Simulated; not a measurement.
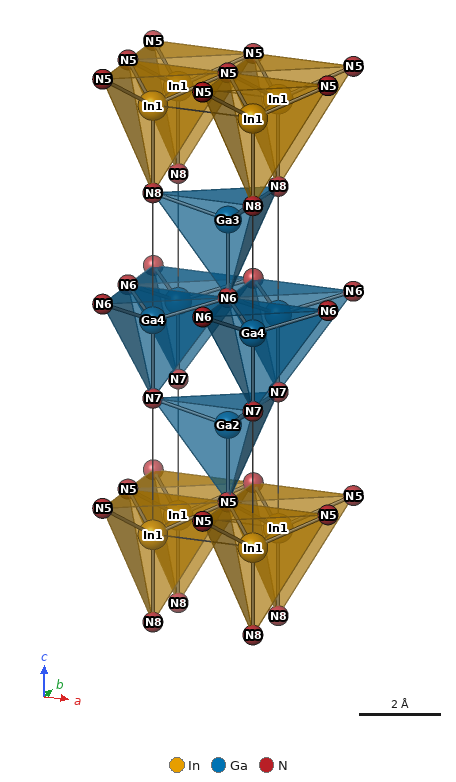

Figure 1. The structure (polyhedral view of the cell of the calculation, seen slightly off an axis; polyhedra are completed across the faces of the cell; atoms are numbered from 1 in the order of the input). An atom can appear more than once, as a periodic image.

## Two runs on InGa$_{3}$N$_{4}$

System: InGa$_{3}$N$_{4}$ (8 atoms in the cell).
Method of the first run: DFT LDA, scalar-relativistic, plane waves, PAW, no spin polarisation.

The structure derives from a Materials Project entry. Text and figures count atoms from 1; the logs count them from 0 in places.

### The input, the first run
```yaml
crystal:
  lattice:
    - [3.3056061984, 0.0, 0.0]
    - [-1.6528030992, 2.8627389427, 0.0]
    - [0.0, 0.0, 10.825164]
  atoms:
    - { symbol: In, position: [0.0, 0.0, 0.998534] }
    - { symbol: Ga, position: [0.6666666667, 0.3333333333, 0.259491] }
    - { symbol: Ga, position: [0.6666666667, 0.3333333333, 0.738009] }
    - { symbol: Ga, position: [0.0, 0.0, 0.498224] }
    - { symbol: "N", position: [0.6666666667, 0.3333333333, 0.079963] }
    - { symbol: "N", position: [0.6666666667, 0.3333333333, 0.555965] }
    - { symbol: "N", position: [0.0, 0.0, 0.316436] }
    - { symbol: "N", position: [0.0, 0.0, 0.795179] }
basis:
  ecutwfc: 420
kpoints:
  mp_grid: { grid: [12, 12, 4] }
hamiltonian:
  xc: lda
scf:
  occupations: { method: gaussian, width: 0.05 }
output:
  forces: true
  stress: true
  eigenvalues: true
```

Command:
```bash
dft run input.yaml --threads 2 --pin off --max-ram 5120MiB --backend cpu --events-out ev --progress --plain --runs-dir out
```

Hardware: 2 threads of AMD EPYC (Zen 3), 32 GiB of memory available, shared host.

### Output, shortened to warnings, some set-up lines, iterations and results (the first run)
```
Basis set: ecut = 420 eV, 2041 PW (Γ)
Symmetry: 6 space group operations
k-points: 69 of 576 (time reversal used)
Initial density: superposition of atomic densities (neutral atoms: chi_scale 0, normalization atom), corrected by the library's trained network
[...]
SCF iter   1: F=—  HF=-18076.702000 eV  |F-HF|=—  |Δ(HF+E_count)|=         —  Δρ=1.46e-2  dr2=2.21e-1  ethr=1.77e-3  ⟨swp⟩=6.5  Hψ=11412  notcnv=0  defer=3
SCF iter   2: F=—  HF=-18076.642155 eV  |F-HF|=—  |Δ(HF+E_count)|=   5.98e-2  Δρ=3.95e-3  dr2=8.57e-3  ethr=3.06e-4  ⟨swp⟩=2.0  Hψ=4439  notcnv=0  defer=246
SCF iter   3: F=—  HF=-18076.639557 eV  |F-HF|=—  |Δ(HF+E_count)|=   2.60e-3  Δρ=1.72e-3  dr2=1.90e-3  ethr=1.19e-5  ⟨swp⟩=2.6  Hψ=4665  notcnv=0  defer=177
SCF iter   4: F=—  HF=-18076.638963 eV  |F-HF|=—  |Δ(HF+E_count)|=   5.94e-4  Δρ=4.74e-4  dr2=2.16e-4  ethr=2.64e-6  ⟨swp⟩=2.0  Hψ=3589  notcnv=0  defer=177
SCF iter   5: F=—  HF=-18076.638917 eV  |F-HF|=—  |Δ(HF+E_count)|=   4.58e-5  Δρ=1.53e-4  dr2=2.38e-5  ethr=3.00e-7  ⟨swp⟩=2.0  Hψ=5096  notcnv=0  defer=177
SCF iter   6: F=—  HF=-18076.638910 eV  |F-HF|=—  |Δ(HF+E_count)|=   7.16e-6  Δρ=5.14e-5  dr2=2.87e-6  ethr=3.31e-8  ⟨swp⟩=2.0  Hψ=5062  notcnv=0  defer=177
SCF iter   7: F=—  HF=-18076.638910 eV  |F-HF|=—  |Δ(HF+E_count)|=   2.54e-7  Δρ=2.35e-5  dr2=4.85e-7  ethr=3.99e-9  ⟨swp⟩=2.0  Hψ=5149  notcnv=0  defer=177
SCF iter   8: F=-18076.638910 eV  HF=-18076.638910 eV  |F-HF|=2.08e-9  |Δ(HF+E_count)|=   2.13e-7  Δρ=5.45e-6  dr2=2.80e-8  ethr=1.39e-10  ⟨swp⟩=9.6  Hψ=12747  notcnv=0
SCF 1 converged in 8 iterations: F = -18076.638910 eV  dr2 = 2.80e-8
SCF converged after 8 iterations
Free energy (F): -18076.638910 eV
Harris-Foulkes:  -18076.638910 eV  (|F-HF|=2.08e-9)
Internal energy: -18076.638910 eV  (E = F + TS)
E sigma→0 (E₀):  -18076.638910 eV
Fermi energy:    9.411656 eV
--- Per-component energies (eV) ---
  E_band       = -74.775423
  E_kinetic    = 1107.710899
  E_local      = -7344.322028  (includes V_loc(G=0)·N_el)
  E_nonlocal   = 1851.537510
  E_hartree    = 3268.746184
  E_xc         = -652.364592
  E_vxc        = -574.559247  (∫ρ·V_xc dr)
  E_paw        = -10242.186615  (= ΣΔE_a)
  E_vpaw       = -1652.642373  (= ΣTr[D̂ρ^β])
  E_aug_tail   = 0.000085  (compensation charges beyond the density's cutoff)
  E_ewald      = -6071.550506
  E_core_change = 5.790152  (= ΣΔE_core)
  E_smearing   = -0.000000  (= −TS)
  E_closure    = -0.000000  (closes the sum)
  Σ components = -18076.638910   (vs F -18076.638910, Δ=0.00e0)
--- Forces (eV/Å), atoms counted from 1 ---
  atom   1  In     0.00000000     0.00000000     0.14785383
  atom   2  Ga     0.00000000    -0.00000000    -0.09955159
  atom   3  Ga     0.00000000    -0.00000000    -0.06103706
  atom   4  Ga     0.00000000     0.00000000     0.00224503
  atom   5  N     -0.00000000     0.00000000    -0.12498749
  atom   6  N      0.00000000    -0.00000000     0.02652252
  atom   7  N      0.00000000     0.00000000     0.07682347
  atom   8  N      0.00000000     0.00000000     0.03213914
  max |Σ_I F_I| component: 7.83e-6 eV/Å
--- Stress (GPa, compression-positive) ---
      -10.272835       0.000000      -0.000000
        0.000000     -10.272835       0.000000
       -0.000000       0.000000     -10.111931
  P = ⅓ Tr σ = -10.2192 GPa (-102.192 kbar)
```

The input of the second run differs as follows (lines with − go, lines with + come):
```diff
-  ecutwfc: 420
+  ecutwfc: "200 eV"
+  convergence: { dr2_threshold: 1.0e-11 }
```

What does this change do to the results?

The free energy of the second run is 5878.0 meV per atom higher, which comes mainly from the change of cutoff or grids; a solver setting shouldn't move a converged energy. The gap of 0.59 eV on the mesh closes. The pressure goes from −10.22 to 1.55 GPa. The largest force goes from 0.148 to 0.722 eV/Å. More plane waves can only lower the energy of a fixed Hamiltonian, so the higher cutoff gives the lower value. The SCF takes 14 iterations against 8. The plane waves at Γ go from 2041 to 649. On the same kind of shared host the second run took about 0.48 times as long.

### Output, shortened to warnings, some set-up lines, iterations and results (the second run)
```
Warning: basis.ecutwfc = 200 eV is below the records' recommended 420 eV, and the density's cutoff is lower with it unless basis.ecutrho_ratio is high enough to keep the records' density cutoff: compare with a run at a higher cutoff
Basis set: ecut = 200 eV, 649 PW (Γ)
Symmetry: 6 space group operations
k-points: 69 of 576 (time reversal used)
Initial density: superposition of atomic densities (neutral atoms: chi_scale 0, normalization atom), corrected by the library's trained network
[...]
SCF iter   1: F=—  HF=-18038.616181 eV  |F-HF|=—  |Δ(HF+E_count)|=         —  Δρ=1.10e-1  dr2=6.60e0  ethr=1.77e-3  ⟨swp⟩=6.4  Hψ=10954  notcnv=0  defer=1
SCF iter   2: F=—  HF=-18030.069046 eV  |F-HF|=—  |Δ(HF+E_count)|=    8.55e0  Δρ=3.19e-2  dr2=4.75e-1  ethr=1.77e-3  ⟨swp⟩=3.3  Hψ=7036  notcnv=0  defer=251
SCF iter   3: F=—  HF=-18029.656490 eV  |F-HF|=—  |Δ(HF+E_count)|=   4.13e-1  Δρ=1.46e-2  dr2=1.19e-1  ethr=6.60e-4  ⟨swp⟩=2.0  Hψ=5571  notcnv=0  defer=182
SCF iter   4: F=—  HF=-18029.619078 eV  |F-HF|=—  |Δ(HF+E_count)|=   3.74e-2  Δρ=3.24e-3  dr2=1.17e-2  ethr=1.65e-4  ⟨swp⟩=2.0  Hψ=3908  notcnv=0  defer=182
SCF iter   5: F=—  HF=-18029.614862 eV  |F-HF|=—  |Δ(HF+E_count)|=   4.22e-3  Δρ=9.91e-4  dr2=1.25e-3  ethr=1.63e-5  ⟨swp⟩=2.6  Hψ=5507  notcnv=0  defer=181
[... 5 lines ...]
SCF iter  11: F=—  HF=-18029.614518 eV  |F-HF|=—  |Δ(HF+E_count)|=   2.50e-9  Δρ=1.27e-6  dr2=1.78e-9  ethr=4.84e-11  ⟨swp⟩=2.0  Hψ=3573  notcnv=0  defer=181
SCF iter  12: F=—  HF=-18029.614518 eV  |F-HF|=—  |Δ(HF+E_count)|=  5.64e-10  Δρ=3.06e-7  dr2=1.18e-10  ethr=2.47e-12  ⟨swp⟩=2.0  Hψ=3381  notcnv=0  defer=181
SCF iter  13: F=—  HF=-18029.614518 eV  |F-HF|=—  |Δ(HF+E_count)|=  3.64e-12  Δρ=1.64e-7  dr2=3.72e-11  ethr=1.00e-12  ⟨swp⟩=1.8  Hψ=2948  notcnv=0  defer=181
SCF iter  14: F=-18029.614518 eV  HF=-18029.614518 eV  |F-HF|=3.64e-12  |Δ(HF+E_count)|=  7.28e-12  Δρ=4.30e-8  dr2=2.10e-12  ethr=1.00e-12  ⟨swp⟩=10.0  Hψ=13646  notcnv=0
SCF 1 converged in 14 iterations: F = -18029.614518 eV  dr2 = 2.10e-12
SCF converged after 14 iterations
Free energy (F): -18029.614518 eV
Harris-Foulkes:  -18029.614518 eV  (|F-HF|=3.64e-12)
Internal energy: -18029.614333 eV  (E = F + TS)
E sigma→0 (E₀):  -18029.614425 eV
Entropy (-TS):   -0.000185 eV (-0.023 meV/atom)
Fermi energy:    9.233263 eV
--- Per-component energies (eV) ---
  E_band       = -216.208891
  E_kinetic    = 1180.879843
  E_local      = -7300.626827  (includes V_loc(G=0)·N_el)
  E_nonlocal   = 1916.908589
  E_hartree    = 3248.234204
  E_xc         = -670.396167
  E_vxc        = -596.814683  (∫ρ·V_xc dr)
  E_paw        = -10338.730623  (= ΣΔE_a)
  E_vpaw       = -1912.901238  (= ΣTr[D̂ρ^β])
  E_aug_tail   = -0.122998  (compensation charges beyond the density's cutoff)
  E_ewald      = -6071.550506
  E_core_change = 5.790152  (= ΣΔE_core)
  E_smearing   = -0.000185  (= −TS)
  E_closure    = -0.000000  (closes the sum)
  Σ components = -18029.614518   (vs F -18029.614518, Δ=0.00e0)
--- Forces (eV/Å), atoms counted from 1 ---
  atom   1  In    -0.00000000     0.00000000    -0.72195373
  atom   2  Ga     0.00000000    -0.00000000     0.05670048
  atom   3  Ga     0.00000000    -0.00000000    -0.14118459
  atom   4  Ga     0.00000000     0.00000000     0.09008651
  atom   5  N      0.00000000    -0.00000000     0.64618095
  atom   6  N      0.00000000    -0.00000000    -0.05217699
  atom   7  N      0.00000000     0.00000000    -0.02869075
  atom   8  N      0.00000000     0.00000000     0.15243675
  max |Σ_I F_I| component: 1.40e-3 eV/Å
--- Stress (GPa, compression-positive) ---
        1.687049       0.000000      -0.000000
        0.000000       1.687049       0.000000
       -0.000000       0.000000       1.283291
  P = ⅓ Tr σ = 1.5525 GPa (15.525 kbar)
```

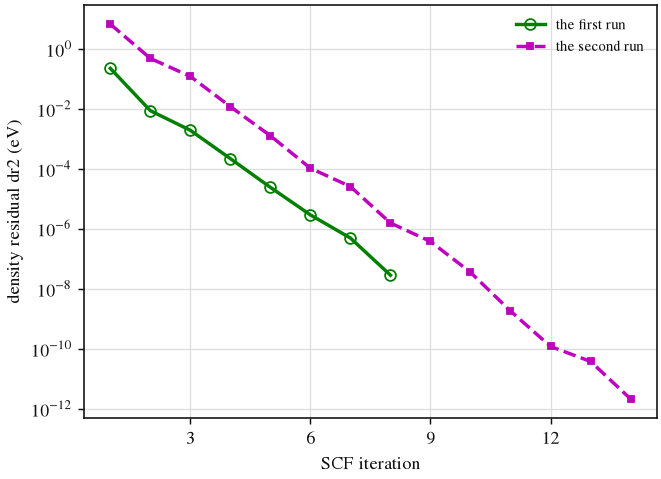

Figure 2. Convergence of the two runs: density residual dr2 against the SCF iteration. The first run takes 8 iterations in all, and the second run takes 14.

### The two runs side by side

```tsv
quantity	the first run	the second run
outcome	converged	converged
free energy per atom (eV)	−2259.5799	−2253.7018
gap on the mesh (eV)	0.59	0.00
pressure (GPa)	−10.22	1.55
largest force (eV/Å)	0.148	0.722
SCF iterations	8	14
irreducible k-points	69	69
plane waves at Γ	2041	649
wall time (shared host)	12 s	6 s
```

For the first run: The cell is under a tension of 10.2 GPa at this level, so it is not at its volume of zero pressure. For the second run: These settings are looser than, or depart from, a standard set-up, so the numbers are not reference values for this system. Warnings: the cutoff is below the recommended one.
